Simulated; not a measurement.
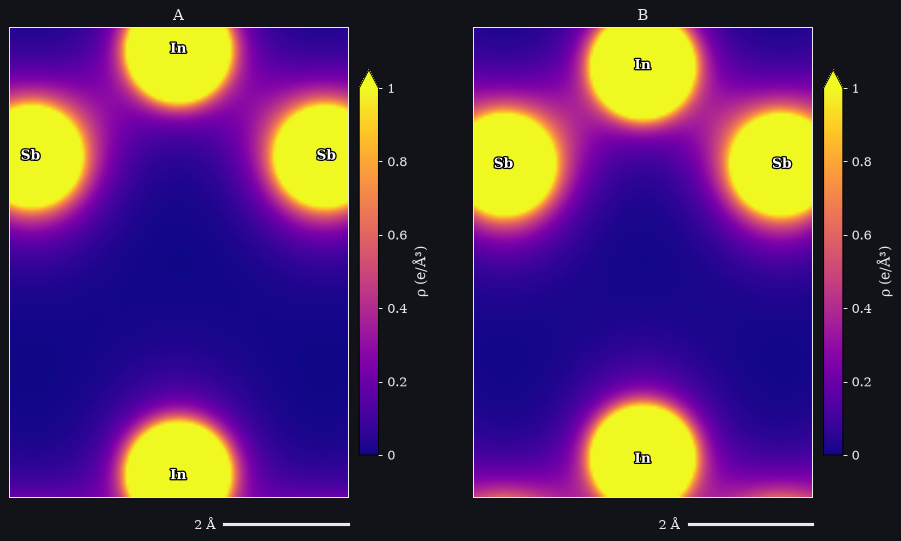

InSb. The valence charge density (pseudo) of two cells that differ in size and shape, on the (011̄) plane of each (indices in the axes of the calculation cell), at one length scale and on one colour scale; one has 32.3 and the other 39.5 Å³ an atom.

The calculation used DFT PBE, scalar-relativistic, plane waves, PAW.

In a PAW calculation such maps are meaningful between the atoms, not at the nuclei.

The larger cell:

```
CELL_PARAMETERS angstrom
0.00000 3.45012 3.31742
3.45012 0.00000 3.31742
3.45012 3.45012 0.00000
ATOMIC_POSITIONS crystal
In 0.00000 0.00000 0.00000
Sb 0.75000 0.75000 0.75000
```

The smaller cell: a = 4.504 Å, b = 4.504 Å, c = 4.504 Å, α = 60.00°, β = 60.00°, γ = 60.00°.

Q: Which is the denser cell? Describe the effect of the change.

A: Panel B is the smaller cell, by 18 % in volume. From the larger cell to the smaller, In–Sb goes from 2.95 to 2.76 Å, and the density at its midpoint from 0.3 to 0.39 e/Å³; the pressure goes from −2.4 to 6 GPa.

Time and hardware: of two timed runs behind this (PBE single point; inputs of 2 atoms), the shorter took 9.1 s of wall time and the longer 29 s, on 2 threads of Arm Neoverse V2. The hosts were shared with other jobs. The program was a development build.
